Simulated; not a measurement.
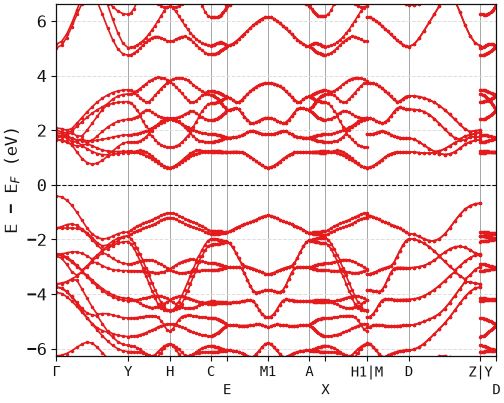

Band structure. Energies are counted from the Fermi level.

System: MoS2, space group P2_1/m (No. 11), close to Cmcm, 6 atoms in the cell; a = 3.17 Å, b = 3.18 Å, c = 12.32 Å, α = 90.00°, β = 90.00°, γ = 120.43°.

Level of theory: PBEsol, built-in PAW, no spin polarisation, no spin-orbit coupling, 8×8×2 k mesh, 420 eV cutoff, Fermi-Dirac smearing of 0.05 eV.

**What does the band structure say about the gap?**

The material is gapped. The gap along this path is 1.03 eV and indirect, from the valence-band top at Γ to the conduction-band bottom at H; the smallest direct gap is 1.65 eV, at H. Points of the k mesh off the path narrow it to 0.93 eV.

**How much do the top valence band and the lowest conduction band disperse along the path?**

The top valence band spans 1.6 eV and the lowest conduction band 1.0 eV.

Spin-orbit coupling is left out, which matters for Mo. The PAW data sets were made with another functional. The cell is under a strain of −1 % (shear). LDA, GGA and most meta-GGA functionals understate gaps. In reduced coordinates of the cell that was run, Y is (−0.5, 0.5, 0), H is (−0.667, 0.33, 0), C is (−0.5, 0, 0), E is (−0.5, 0, −0.5), M1 is (−0.333, −0.33, −0.5), A is (0, −0.5, −0.5), X is (0, −0.5, 0), H1 is (−0.333, −0.33, 0), M is (−0.667, 0.33, −0.5), D is (−0.5, 0.5, −0.5) and Z is (0, 0, −0.5).

Timing: the PBEsol band structure behind this (6 atoms in its input) took 30 s (wall time) on 2 threads of Intel Xeon at 2.5 GHz (Skylake/Cascade Lake), with a peak memory of 0.6 GiB. The command was `dft run input.yaml --threads 2 --pin off --max-ram 5632MiB --backend cpu --events-out ev --progress --plain --runs-dir out`. The host was shared, so the time is rough. The program was a development build.
